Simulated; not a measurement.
# SnPbS2: a trial structure relaxed, part 2 of 2

Where does SnPbS2 go from the start given, structure listed in a database for this formula (Pmc2_1, No. 26)?

DFT PBE, scalar-relativistic, plane waves, PAW.

### 3 Full relaxation

input.yaml reads:

```yaml
crystal:
  lattice:
    - [4.099936, 0.0, 0.0]
    - [0.0, 4.425351, 0.0]
    - [0.0, 0.0, 11.701743]
  atoms:
    - { symbol: Sn, position: [0.5, 0.37014, 0.372967] }
    - { symbol: Sn, position: [0.5, 0.62986, 0.872967] }
    - { symbol: Pb, position: [0.0, 0.139941, 0.617517] }
    - { symbol: Pb, position: [0.0, 0.860059, 0.117517] }
    - { symbol: S, position: [0.0, 0.241988, 0.855436] }
    - { symbol: S, position: [0.0, 0.758012, 0.355436] }
    - { symbol: S, position: [0.5, 0.286335, 0.154081] }
    - { symbol: S, position: [0.5, 0.713665, 0.654081] }
basis:
  ecutwfc: 420
kpoints:
  mp_grid: { grid: [8, 6, 4] }
hamiltonian:
  xc: pbe
scf:
  occupations: { method: gaussian, width: 0.02 }
output:
  forces: true
  stress: true
  eigenvalues: true
relax:
  adjacent_minimum: "off"
  f_tol: 0.01
  max_steps: 80
  cell: { stress_tol: 0.05 }
```

Launch:

```sh
> dft run input.yaml --threads 1 --pin off --max-ram 2560MiB --backend cpu --events-out ev --progress --plain --runs-dir out
```

Output:

```text
Warning: RAYON_NUM_THREADS=1 ignored (pool sized by the plan → 1); use --threads N
Engine: dft, aarch64-unknown-linux-gnu
Pseudopotentials: kind: paw
Pseudopotential: Sn, paw, valence charge 14, recommended cutoff 420 eV (normal), Sn.paw
Pseudopotential: Pb, paw, valence charge 14, recommended cutoff 420 eV (normal), Pb.paw
Pseudopotential: S, paw, valence charge 6, recommended cutoff 420 eV (normal), S.paw
Functional definition: PBE
  parameter kappa = 0.804
  parameter beta = 0.06672455060314922
  exchange = pbe_x(kappa = kappa, mu = beta*pi^2/3)
  correlation = pbe_c(beta = beta)
Crystal: 8 atoms, lattice volume = 212.312 Å³
Basis set: ecut = 420 eV, 4137 PW (Γ), exchange–correlation on 60×60×160 points (8 copies of the dense FFT grid, shifted against one another)
Bands: 48, of which v1, the nominal top of the filled ones, is band 40 counted from 1 (39 counted from 0)
Symmetry: 4 space group operations
Space group: Pmc21 (ITA 26), of the structure as read, at distance tolerance 6.0e-5 Å
k-points: 60 of 192 (time reversal used)
Non-local potential: Sn, projectors of the file, l = 0: 2, l = 1: 2, l = 2: 2, l = 3: 2
Non-local potential: Pb, projectors of the file, l = 0: 2, l = 1: 2, l = 2: 2, l = 3: 2
Non-local potential: S, projectors of the file, l = 0: 2, l = 1: 2, l = 2: 2
PAW form: soft (Blöchl's): semilocal exchange-correlation on the pseudo side does not see the compensation charge
PAW one-centre angular grid: Sn, 590 points (default); XC on 64 Gauss nodes
PAW one-centre angular grid: Pb, 590 points (default); XC on 64 Gauss nodes
PAW one-centre angular grid: S, 110 points (default); XC on 64 Gauss nodes
Initial density: superposition of atomic densities (neutral atoms: chi_scale 0, normalization atom), corrected by the library's trained network
Initial wavefunctions: pseudopotential atomic-orbital guess
Functional: x = pbe(κ = 0.804, μ = 0.2195149727645171), c = pbe(β = 0.06672455060314922)
SCF iter   1: F=—  HF=-39473.410614 eV  |F-HF|=—  |Δ(HF+E_count)|=         —  Δρ=1.36e-3  dr2=6.41e-3  ethr=1.77e-3  ⟨swp⟩=7.5  Hψ=12486  notcnv=0  defer=1
preconditioner: auto → Resta (q_TF=auto, 2.319 Å⁻¹)  ε∞=3.3  [insulator: Δε(μ)=0.844 eV  Ē_g=15.004 eV  σ=0.020 eV  W_gap=1.00  n_scr=48 (ndim 8)  ℏωp=22.8 eV  f_vac=0.000  D(μ)=0.00/eV (n_scr^D=0)  ε∞_Penn≈3.3]
SCF iter   2: F=—  HF=-39473.408077 eV  |F-HF|=—  |Δ(HF+E_count)|=   2.54e-3  Δρ=6.58e-4  dr2=8.16e-4  ethr=8.01e-6  ⟨swp⟩=2.3  Hψ=6080  notcnv=0  defer=179
SCF iter   3: F=—  HF=-39473.408323 eV  |F-HF|=—  |Δ(HF+E_count)|=   2.47e-4  Δρ=3.35e-4  dr2=2.01e-4  ethr=1.02e-6  ⟨swp⟩=3.0  Hψ=5122  notcnv=0  defer=179
SCF iter   4: F=—  HF=-39473.408503 eV  |F-HF|=—  |Δ(HF+E_count)|=   1.80e-4  Δρ=6.18e-5  dr2=1.10e-5  ethr=2.51e-7  ⟨swp⟩=2.0  Hψ=3749  notcnv=0  defer=179
SCF iter   5: F=—  HF=-39473.408501 eV  |F-HF|=—  |Δ(HF+E_count)|=   2.05e-6  Δρ=1.75e-5  dr2=9.07e-7  ethr=1.38e-8  ⟨swp⟩=2.9  Hψ=4961  notcnv=0  defer=179
SCF iter   6: F=—  HF=-39473.408502 eV  |F-HF|=—  |Δ(HF+E_count)|=   3.50e-7  Δρ=6.23e-6  dr2=1.27e-7  ethr=1.25e-10  ⟨swp⟩=10.4  Hψ=14232  notcnv=0
SCF iter   7: F=-39473.408502 eV  HF=-39473.408502 eV  |F-HF|=1.40e-9  |Δ(HF+E_count)|=   3.69e-8  Δρ=1.84e-6  dr2=1.11e-8  ethr=1.25e-10  ⟨swp⟩=4.7  Hψ=9309  notcnv=0
SCF 1 converged in 7 iterations: F = -39473.408502 eV  dr2 = 1.11e-8
relax step   1: F+E_penalty+E_count = -39473.40850182 eV  Δ(F+E_penalty+E_count) = +0.000e0 eV  max|allowed force component| = 6.138e-2 eV/Å  Δτ_max = 0.0000 Å  P = -0.073 GPa  Ω = 212.312 Å³  (7 SCF iters, dr2 threshold 1.00e-7 eV, accepted)
Crystal: 8 atoms, lattice volume = 213.799 Å³
Basis set: ecut = 420 eV, 4177 PW (Γ), exchange–correlation on 60×60×160 points (8 copies of the dense FFT grid, shifted against one another)
Initial density: handed on by an earlier stage of this run
Initial wavefunctions: those handed on with the density
iter 1 solved again at ethr=2.08e-4 eV; its pass at ethr=3.10e-3 eV (dr2=1.67e-1 eV) is discarded
SCF iter   1: F=—  HF=-39473.432950 eV  |F-HF|=—  |Δ(HF+E_count)|=         —  Δρ=9.30e-3  dr2=1.67e-1  ethr=2.08e-4  ⟨swp⟩=2.1  Hψ=16102  notcnv=0
preconditioner: auto → Resta (q_TF=auto, 2.316 Å⁻¹)  ε∞=3.3  [insulator: Δε(μ)=1.030 eV  Ē_g=15.073 eV  σ=0.020 eV  W_gap=1.00  n_scr=48 (ndim 8)  ℏωp=22.7 eV  f_vac=0.000  D(μ)=0.00/eV (n_scr^D=0)  ε∞_Penn≈3.3]
SCF iter   2: F=—  HF=-39473.406070 eV  |F-HF|=—  |Δ(HF+E_count)|=   2.69e-2  Δρ=4.80e-3  dr2=3.95e-2  ethr=2.08e-4  ⟨swp⟩=2.5  Hψ=5565  notcnv=0
SCF iter   3: F=—  HF=-39473.406108 eV  |F-HF|=—  |Δ(HF+E_count)|=   3.82e-5  Δρ=1.08e-3  dr2=2.36e-3  ethr=4.94e-5  ⟨swp⟩=3.2  Hψ=5768  notcnv=0
SCF iter   4: F=—  HF=-39473.406685 eV  |F-HF|=—  |Δ(HF+E_count)|=   5.77e-4  Δρ=2.02e-4  dr2=9.42e-5  ethr=2.95e-6  ⟨swp⟩=3.0  Hψ=5366  notcnv=0
SCF iter   5: F=—  HF=-39473.406938 eV  |F-HF|=—  |Δ(HF+E_count)|=   2.52e-4  Δρ=6.70e-5  dr2=1.37e-5  ethr=1.18e-7  ⟨swp⟩=2.2  Hψ=5080  notcnv=0
SCF iter   6: F=—  HF=-39473.406944 eV  |F-HF|=—  |Δ(HF+E_count)|=   6.38e-6  Δρ=2.28e-5  dr2=1.46e-6  ethr=1.71e-8  ⟨swp⟩=2.2  Hψ=4181  notcnv=0
SCF iter   7: F=-39473.406945 eV  HF=-39473.406945 eV  |F-HF|=2.31e-8  |Δ(HF+E_count)|=   8.25e-7  Δρ=6.13e-6  dr2=1.22e-7  ethr=2.94e-10  ⟨swp⟩=7.8  Hψ=13627  notcnv=0
SCF 2 converged in 7 iterations: F = -39473.406945 eV  dr2 = 1.22e-7
relax step   2: F+E_penalty+E_count = -39473.40694482 eV  Δ(F+E_penalty+E_count) = +1.557e-3 eV  max|allowed force component| = 1.606e-1 eV/Å  Δτ_max = 0.1936 Å  P = +0.389 GPa  Ω = 213.799 Å³  energy of the carried Pulay correction = -2.065e-4 eV  (7 SCF iters, dr2 threshold 2.35e-7 eV, rejected (line search))
Crystal: 8 atoms, lattice volume = 212.839 Å³
Basis set: ecut = 420 eV, 4149 PW (Γ), exchange–correlation on 60×60×160 points (8 copies of the dense FFT grid, shifted against one another)
iter 1 solved again at ethr=5.84e-5 eV; its pass at ethr=3.10e-3 eV (dr2=4.67e-2 eV) is discarded
SCF iter   1: F=—  HF=-39473.427505 eV  |F-HF|=—  |Δ(HF+E_count)|=         —  Δρ=5.00e-3  dr2=4.75e-2  ethr=5.84e-5  ⟨swp⟩=3.1  Hψ=15246  notcnv=0
preconditioner: auto → Resta (q_TF=auto, 2.318 Å⁻¹)  ε∞=3.3  [insulator: Δε(μ)=0.889 eV  Ē_g=14.996 eV  σ=0.020 eV  W_gap=1.00  n_scr=48 (ndim 8)  ℏωp=22.8 eV  f_vac=0.000  D(μ)=0.00/eV (n_scr^D=0)  ε∞_Penn≈3.3]
SCF iter   2: F=—  HF=-39473.421112 eV  |F-HF|=—  |Δ(HF+E_count)|=   6.39e-3  Δρ=2.63e-3  dr2=1.15e-2  ethr=5.84e-5  ⟨swp⟩=3.2  Hψ=5488  notcnv=0  defer=1
SCF iter   3: F=—  HF=-39473.421375 eV  |F-HF|=—  |Δ(HF+E_count)|=   2.63e-4  Δρ=5.46e-4  dr2=6.04e-4  ethr=1.44e-5  ⟨swp⟩=2.7  Hψ=5163  notcnv=0
SCF iter   4: F=—  HF=-39473.421540 eV  |F-HF|=—  |Δ(HF+E_count)|=   1.65e-4  Δρ=1.06e-4  dr2=3.08e-5  ethr=7.55e-7  ⟨swp⟩=2.8  Hψ=5220  notcnv=0
SCF iter   5: F=—  HF=-39473.421615 eV  |F-HF|=—  |Δ(HF+E_count)|=   7.58e-5  Δρ=3.78e-5  dr2=4.74e-6  ethr=3.85e-8  ⟨swp⟩=2.2  Hψ=4561  notcnv=0
SCF iter   6: F=—  HF=-39473.421615 eV  |F-HF|=—  |Δ(HF+E_count)|=   6.28e-7  Δρ=1.25e-5  dr2=4.44e-7  ethr=5.93e-9  ⟨swp⟩=2.0  Hψ=3882  notcnv=0
SCF iter   7: F=—  HF=-39473.421615 eV  |F-HF|=—  |Δ(HF+E_count)|=   2.21e-7  Δρ=3.00e-6  dr2=2.43e-8  ethr=5.54e-10  ⟨swp⟩=2.0  Hψ=5214  notcnv=0
SCF iter   8: F=—  HF=-39473.421615 eV  |F-HF|=—  |Δ(HF+E_count)|=   2.19e-8  Δρ=8.27e-7  dr2=1.99e-9  ethr=3.04e-11  ⟨swp⟩=2.0  Hψ=4632  notcnv=0
SCF iter   9: F=—  HF=-39473.421615 eV  |F-HF|=—  |Δ(HF+E_count)|=   2.02e-9  Δρ=3.00e-7  dr2=3.38e-10  ethr=2.49e-12  ⟨swp⟩=2.0  Hψ=4541  notcnv=0
SCF iter  10: F=-39473.421615 eV  HF=-39473.421615 eV  |F-HF|=2.18e-11  |Δ(HF+E_count)|=  5.09e-11  Δρ=1.07e-7  dr2=4.03e-11  ethr=1.00e-12  ⟨swp⟩=5.7  Hψ=11087  notcnv=0
SCF 3 converged in 10 iterations: F = -39473.421615 eV  dr2 = 4.03e-11
relax step   3: F+E_penalty+E_count = -39473.42161502 eV  Δ(F+E_penalty+E_count) = -1.311e-2 eV  max|allowed force component| = 2.435e-2 eV/Å  Δτ_max = 0.0942 Å  P = +0.011 GPa  Ω = 212.839 Å³  energy of the carried Pulay correction = -7.323e-5 eV  (10 SCF iters, accepted)
[... 11 lines left out ...]
relax step   4: F+E_penalty+E_count = -39473.42156185 eV  Δ(F+E_penalty+E_count) = +5.317e-5 eV  max|allowed force component| = 5.674e-2 eV/Å  Δτ_max = 0.0185 Å  P = -0.115 GPa  Ω = 212.691 Å³  energy of the carried Pulay correction = -5.275e-5 eV  (6 SCF iters, dr2 threshold 3.70e-8 eV, rejected (line search))
[... 13 lines left out ...]
relax step   5: F+E_penalty+E_count = -39473.42226607 eV  Δ(F+E_penalty+E_count) = -6.510e-4 eV  max|allowed force component| = 1.401e-2 eV/Å  Δτ_max = 0.0093 Å  P = +0.054 GPa  Ω = 212.234 Å³  energy of the carried Pulay correction = +1.093e-5 eV  (8 SCF iters, accepted)
[... 11 lines left out ...]
relax step   6: F+E_penalty+E_count = -39473.42261158 eV  Δ(F+E_penalty+E_count) = -3.455e-4 eV  max|allowed force component| = 5.146e-3 eV/Å  Δτ_max = 0.0121 Å  P = -0.012 GPa  Ω = 212.090 Å³  energy of the carried Pulay correction = +3.097e-5 eV  (6 SCF iters, dr2 threshold 2.18e-8 eV, accepted)
Initial wavefunctions: pseudopotential atomic-orbital guess (no wavefunctions were taken with the density)
iter 1 solved again at ethr=4.17e-7 eV; its pass at ethr=3.10e-3 eV (dr2=3.33e-4 eV) is discarded
SCF iter   1: F=—  HF=-39473.422579 eV  |F-HF|=—  |Δ(HF+E_count)|=         —  Δρ=7.49e-6  dr2=2.12e-8  ethr=4.17e-7  ⟨swp⟩=3.4  Hψ=20095  notcnv=0
eigensolver tolerance schedule: the retry pair's looser diagonalisation over-reported the residual by 15698.89 of it (diagonalisation noise at an unbounded share of the residual, at the tolerance the schedule requests for it); recorded, not acted on — ethr = c·dr2/N_el stays at c = 1.0e-1
preconditioner: auto → Resta (q_TF=auto, 2.319 Å⁻¹)  ε∞=3.3  [insulator: Δε(μ)=0.896 eV  Ē_g=15.015 eV  σ=0.020 eV  W_gap=1.00  n_scr=48 (ndim 8)  ℏωp=22.8 eV  f_vac=0.000  D(μ)=0.00/eV (n_scr^D=0)  ε∞_Penn≈3.3]
SCF iter   2: F=—  HF=-39473.422579 eV  |F-HF|=—  |Δ(HF+E_count)|=   7.66e-7  Δρ=4.02e-6  dr2=6.52e-9  ethr=2.65e-11  ⟨swp⟩=3.8  Hψ=7799  notcnv=0
SCF iter   3: F=—  HF=-39473.422579 eV  |F-HF|=—  |Δ(HF+E_count)|=   7.87e-8  Δρ=1.69e-6  dr2=1.11e-9  ethr=8.15e-12  ⟨swp⟩=2.0  Hψ=5247  notcnv=0
SCF iter   4: F=-39473.422579 eV  HF=-39473.422579 eV  |F-HF|=7.28e-12  |Δ(HF+E_count)|=   1.65e-8  Δρ=1.74e-7  dr2=6.69e-11  ethr=1.00e-12  ⟨swp⟩=4.2  Hψ=12959  notcnv=0
SCF 7 converged in 4 iterations: F = -39473.422579 eV  dr2 = 6.69e-11
relax step   7: F+E_penalty+E_count = -39473.42257879 eV  Δ(F+E_penalty+E_count) = +3.279e-5 eV  max|allowed force component| = 5.145e-3 eV/Å  Δτ_max = 0.0000 Å  P = -0.013 GPa  Ω = 212.090 Å³  stress off target by 2.39e-2 GPa  SCF on the basis re-selected at this cell (its energy is not comparable with the rows above)  (4 SCF iters)
basis re-selected at this cell: Δ(F+E_penalty+E_count) = +3.279e-5 eV, ΔP = -0.000 GPa vs the last step (what re-selecting the basis moved, of the pressure what is left beyond the Pulay correction that the steps carried, after the strain that the cell walked since its last selection, with what the two solves' SCF thresholds leave and, on support functions, any second-order correction that the steps lacked; it is no measure of the basis error at this ecutwfc). This SCF's stress stands 2.39e-2 GPa from its target on what of the cell is left free (relax.cell.stress_tol is 5.00e-2 GPa) and its largest allowed force component is 5.15e-3 eV/Å (relax.f_tol is 1.00e-2 eV/Å): within both
SCF converged after 4 iterations
Free energy (F): -39473.422579 eV
Harris-Foulkes:  -39473.422579 eV  (|F-HF|=7.28e-12)
Internal energy: -39473.422579 eV  (E = F + TS)
E sigma→0 (E₀):  -39473.422579 eV
Fermi energy:    7.883510 eV
--- Per-component energies (eV) ---
  E_band       = -366.331870
  E_kinetic    = 1368.493503
  E_local      = -4806.780354  (includes V_loc(G=0)·N_el)
  E_nonlocal   = 749.007248
  E_hartree    = 2257.316070
  E_xc         = -1595.119649
  E_vxc        = -805.643930  (∫ρ·V_xc dr)
  E_paw        = -31476.838252  (= ΣΔE_a)
  E_vpaw       = -1386.040725  (= ΣTr[D̂ρ^β])
  E_aug_tail   = 0.000104  (compensation charges beyond the density's cutoff)
  E_ewald      = -5969.501249
  E_smearing   = -0.000000  (= −TS)
  E_closure    = -0.000000  (closes the sum)
  Σ components = -39473.422579   (vs F -39473.422579, Δ=0.00e0)
--- Forces (eV/Å), atoms counted from 1 ---
  atom   1  Sn     0.00000000     0.00031278    -0.00514541
  atom   2  Sn     0.00000000    -0.00031278    -0.00514541
  atom   3  Pb     0.00000000     0.00092410     0.00195235
  atom   4  Pb     0.00000000    -0.00092410     0.00195235
  atom   5  S      0.00000000     0.00024742    -0.00155759
  atom   6  S      0.00000000    -0.00024742    -0.00155759
  atom   7  S      0.00000000     0.00028730     0.00475037
  atom   8  S      0.00000000    -0.00028730     0.00475037
  max |Σ_I F_I| component: 5.39e-7 eV/Å
--- Stress (GPa, compression-positive) ---
        0.007121       0.000000       0.000000
        0.000000      -0.023852       0.000000
        0.000000       0.000000      -0.021801
  P = ⅓ Tr σ = -0.0128 GPa (-0.128 kbar)
--- Band table (eV; the first three rows and the last of 60) ---
  k-point 0: bands = ["-13.6314", "-13.6309", "-13.6204", "-13.6204", "-13.6017", "-13.6005", "-13.5694", "-13.5694", "-13.5625", "-13.5625", "-9.2639", "-9.2564", "-9.2190", "-9.2181", "-9.1955", "-9.1954", "-9.1804", "-9.1796", "-9.1765", "-9.1763", "-5.8481", "-5.5646", "-4.6858", "-4.2529", "-0.0977", "0.4335", "2.2624", "2.2856", "2.9467", "4.3300", "4.3481", "4.4436", "4.6744", "4.7418", "5.3738", "5.5782", "5.7815", "6.0310", "6.7110", "6.8403", "8.5619", "10.4186", "10.6029", "11.1692", "11.3493", "11.4678", "11.7621", "12.4391"]
  k-point 1: bands = ["-13.6314", "-13.6310", "-13.6204", "-13.6204", "-13.6015", "-13.6007", "-13.5694", "-13.5694", "-13.5625", "-13.5625", "-9.2627", "-9.2574", "-9.2189", "-9.2183", "-9.1955", "-9.1954", "-9.1803", "-9.1797", "-9.1765", "-9.1763", "-5.8164", "-5.6209", "-4.6077", "-4.3065", "-0.0424", "0.3220", "2.2919", "2.2928", "3.1529", "4.1533", "4.3837", "4.5136", "4.6069", "4.7401", "5.4532", "5.5229", "5.7339", "5.7490", "6.7501", "6.8346", "9.1116", "10.3857", "10.5605", "11.0800", "11.4563", "11.5414", "11.6527", "12.0975"]
  k-point 2: bands = ["-13.6312", "-13.6312", "-13.6204", "-13.6204", "-13.6011", "-13.6011", "-13.5694", "-13.5694", "-13.5625", "-13.5625", "-9.2601", "-9.2601", "-9.2186", "-9.2186", "-9.1954", "-9.1954", "-9.1800", "-9.1800", "-9.1764", "-9.1764", "-5.7298", "-5.7298", "-4.4460", "-4.4460", "0.1143", "0.1143", "2.3037", "2.3037", "3.6687", "3.6687", "4.4815", "4.4815", "4.6650", "4.6650", "5.4907", "5.4907", "5.6073", "5.6073", "6.8100", "6.8100", "10.0901", "10.0901", "10.5824", "10.5824", "11.6314", "11.6314", "11.7579", "11.7579"]
  k-point 59: bands = ["-13.6426", "-13.6426", "-13.6098", "-13.6098", "-13.5908", "-13.5908", "-13.5773", "-13.5773", "-13.5586", "-13.5586", "-9.2984", "-9.2984", "-9.2074", "-9.2074", "-9.1980", "-9.1980", "-9.1806", "-9.1806", "-9.1578", "-9.1578", "-4.4053", "-4.4053", "-4.3791", "-4.3791", "-0.0897", "-0.0897", "0.9962", "0.9962", "3.0561", "3.0561", "3.2163", "3.2163", "4.0506", "4.0506", "4.0804", "4.0804", "5.7723", "5.7723", "5.9091", "5.9091", "10.2790", "10.2790", "10.4881", "10.4881", "11.9208", "11.9208", "12.0145", "12.0145"]
--- Relaxed structure (6 steps of the walk, 4 accepted, 1 SCFs on fresh bases) ---
  F+E_penalty+E_count = -39473.42257879 eV   max|allowed force component| = 5.145e-3 eV/Å   (the final SCF, on the basis selected at the relaxed cell)
  cell:  # Å, volume = 212.0902 Å³
    - [4.116473314601722, 0.0, 0.0]
    - [0.0, 4.3952898923974635, 0.0]
    - [0.0, 0.0, 11.72216505359052]
  atoms:
    - { symbol: Sn, position: [0.49999999999999994, 0.38957983690531295, 0.37221361397487956] }
    - { symbol: Sn, position: [0.49999999999999994, 0.6104201630946868, 0.8722136139748796] }
    - { symbol: Pb, position: [9.541722601368835e-36, 0.11819591468743541, 0.6188780430133157] }
    - { symbol: Pb, position: [3.6698933082187825e-36, 0.8818040853125645, 0.11887804301331584] }
    - { symbol: S, position: [-2.2019359849312695e-36, 0.21770504419551026, 0.8566714815878044] }
    - { symbol: S, position: [7.339786616437565e-37, 0.7822949558044896, 0.3566714815878044] }
    - { symbol: S, position: [0.49999999999999994, 0.31194406991392687, 0.15223786142400014] }
    - { symbol: S, position: [0.49999999999999994, 0.688055930086073, 0.6522378614240002] }
```

Run time: 9.1 min. Hardware: 1 thread of Arm Neoverse V1, shared host; peak memory 0.7 GiB.

Relaxation path:

| step | energy from step 1 (eV/cell) | largest force component (eV/Å) | pressure (GPa) | volume (Å³) |
| --- | --- | --- | --- | --- |
| 1 | 0.0000 | 0.0614 | -0.07 | 212.31 |
| 2 | 0.0016 | 0.1606 | 0.39 | 213.80 |
| 3 | -0.0131 | 0.0243 | 0.01 | 212.84 |
| 4 | -0.0131 | 0.0567 | -0.12 | 212.69 |
| 5 | -0.0138 | 0.0140 | 0.05 | 212.23 |
| 6 | -0.0141 | 0.0051 | -0.01 | 212.09 |
| 7 | -0.0141 | 0.0051 | -0.01 | 212.09 |

Step 1 is the start. Step 7 repeats the geometry before it on a plane-wave basis chosen anew for that cell, so its energy need not be comparable with the rows above. Steps 2, 4 were tried and not accepted.

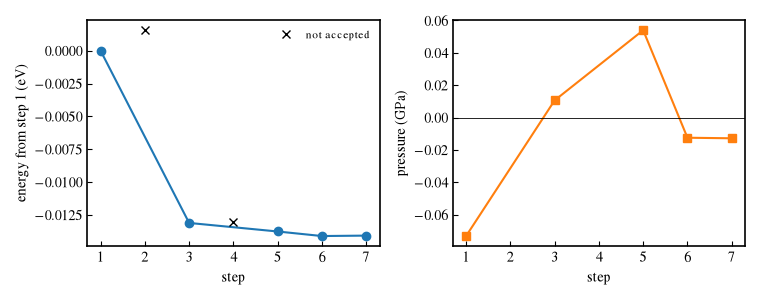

Energy and pressure along the relaxation.

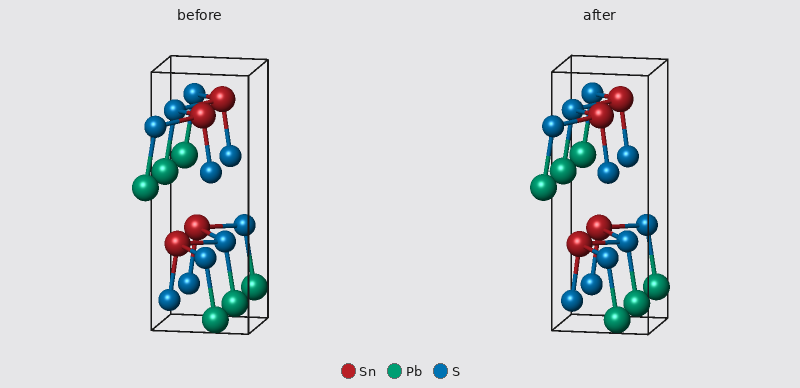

Before and after, at one scale.

|  | before | after | change |
| --- | --- | --- | --- |
| a (Å) | 4.100 | 4.116 | +0.4 % |
| b (Å) | 4.425 | 4.395 | -0.7 % |
| c (Å) | 11.702 | 11.722 | +0.2 % |
| volume (Å³/atom) | 26.54 | 26.51 | -0.1 % |
| shortest distance (Å) | 2.588 | 2.601 | +0.5 % |
| space group (0.01 Å) | Pmc2_1 | Pmc2_1 | same |

The run keeps the 4 symmetry operations of the start, so it could not have lowered the symmetry.

### 4 Results

This closing draws on all 2 parts. Changes of volume or cell count from the first structure of part 1.

Formation energies count from the elements, computed with the same settings in runs not shown here.

| quantity | value |
| --- | --- |
| cell | a = 4.116 Å, b = 4.395 Å, c = 11.722 Å, α = 90.00°, β = 90.00°, γ = 90.00° |
| space group | Pmc2_1 (No. 26) |
| volume | 26.51 Å³/atom |
| gap on the mesh | 0.90 eV |
| formation energy from the elements | -0.492 eV/atom |

**Reading.** The space group stayed Pmc2_1, and from the first guess the volume went from 26.54 to 26.51 Å³/atom. With -0.49 eV/atom it lies under the elements, which doesn't yet make it stable against other compounds of them. These runs have no spin-orbit coupling; with Pb it would split and shift bands.

The gaps are Kohn-Sham values of a semilocal functional, not quasiparticle or optical gaps. Such gaps usually fall short of the measured ones; spin-orbit coupling, left out here, narrows gaps with Pb, so the two errors partly cancel. The cell is layered and no dispersion term is used, so the spacing and stiffness across the layers are uncertain.
